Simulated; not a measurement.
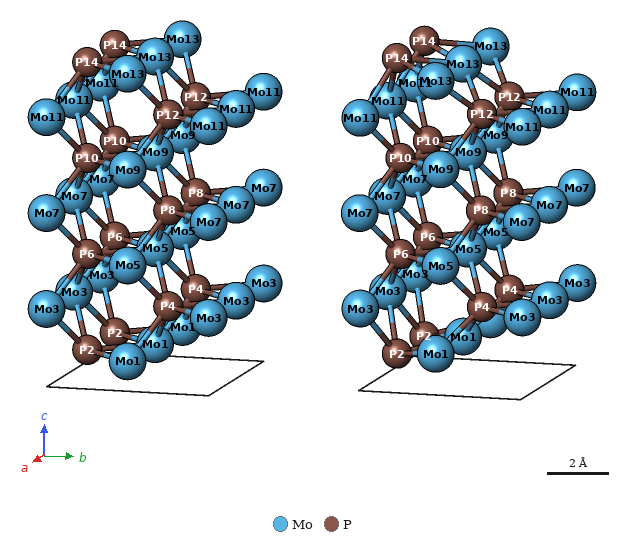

Two geometries of a slab of composition MoP (cut from the P-6m2 phase), drawn at one scale. One is the start of a relaxation, the other its converged end. A ball-and-stick model of the 2 × 1 repeat of the cell, outlined in the plane, without the vacuum, seen slightly off an axis.

Level of theory: DFT PBEsol, scalar-relativistic, plane waves, PAW. (plane-wave cutoff 420 eV; k-point mesh 11 × 6 × 1; occupations gaussian; smearing width 0.1 eV; no spin polarisation; dipole correction; atoms relaxed in a fixed cell; force threshold 0.02 eV/Å; at most 60 steps)

Which one is relaxed?

Answer. The right one is the relaxed one. Case: (1 1 0) slab, atoms relaxed. The slab is the (1 1 0) face of MoP. The largest moves relative to the structure's centre, 0.28 Å, are those of Mo1 and Mo13. Mo13 goes at 29° to the normal (−c side). Largest moves by element: Mo 0.28 Å, P 0.16 Å. The lattice vectors keep their values. Among the contacts that change: Mo11–Mo13 3.206 → 2.922 Å, Mo1–Mo5 3.206 → 2.951 Å, Mo1–P4 2.438 → 2.356 Å, Mo11–P14 2.438 → 2.490 Å. Among the angles between lasting bonds that change: P2–Mo1–P4 135.4° → 151.6°, Mo1–P2–Mo3 135.4° → 122.7°, Mo1–P2–Mo3 82.2° → 72.9°. After 5 accepted moves (6 points after the start) the energy has fallen by 0.568 eV per cell of the calculation. Largest force component: 1.8 eV/Å at the start, 0.0052 eV/Å at the end. The line search rejected the trial step at point 4 of the run, counted from 0. Cost: 13 min on 1 thread of Arm Neoverse V2, on a shared host, peak memory 0.94 GiB.
